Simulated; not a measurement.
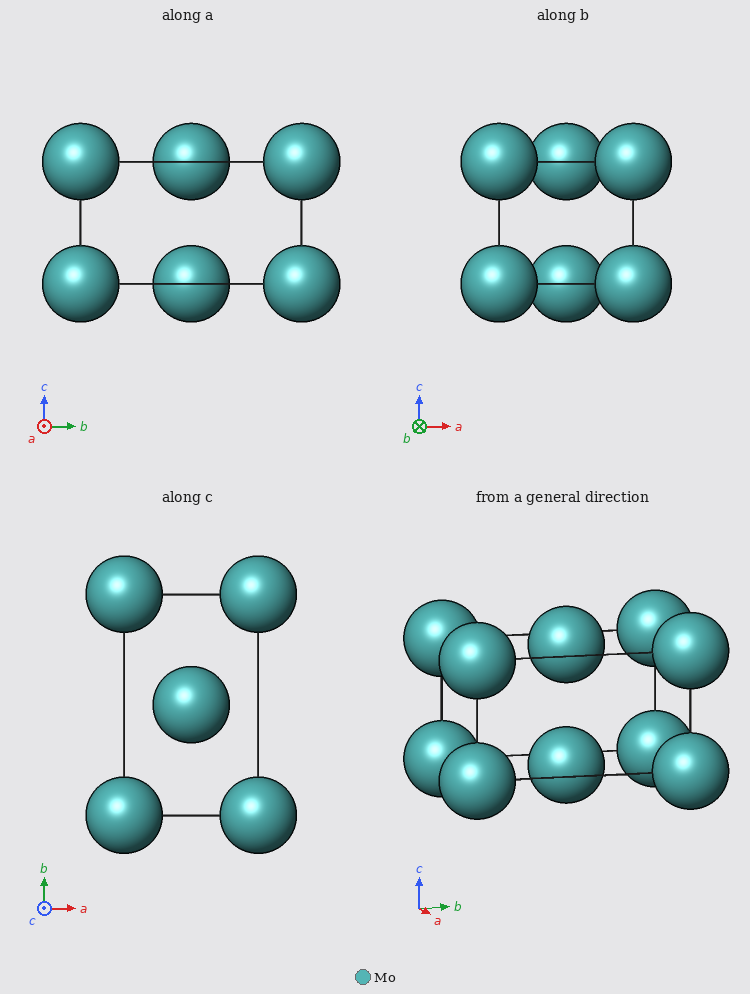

The image is a spheres-only drawing of a crystal, viewed along the a axis, along the b axis, along the c axis and from a general direction. One conventional unit cell is framed, with atoms on its boundary repeated.

Cell constants: a = 2.80 Å, b = 4.62 Å, c = 2.56 Å, α = 90.00°, β = 90.00°, γ = 90.00°.

How many atoms does the cell contain?

Answer. 2 (molybdenum), counting shared atoms by their share.

Give the crystal system and centring.

Answer. Base-centred orthorhombic.

Space group?

Answer. Cmmm (No. 65), with Mo on 2a.

The cell started as a structure listed in the Materials Project. The cell was then strained or its atoms displaced on purpose. It was the input of a calculation with the program.

Run time: the PBE single point behind this needed 8 s on one thread (processor not recorded). The program was a development build.
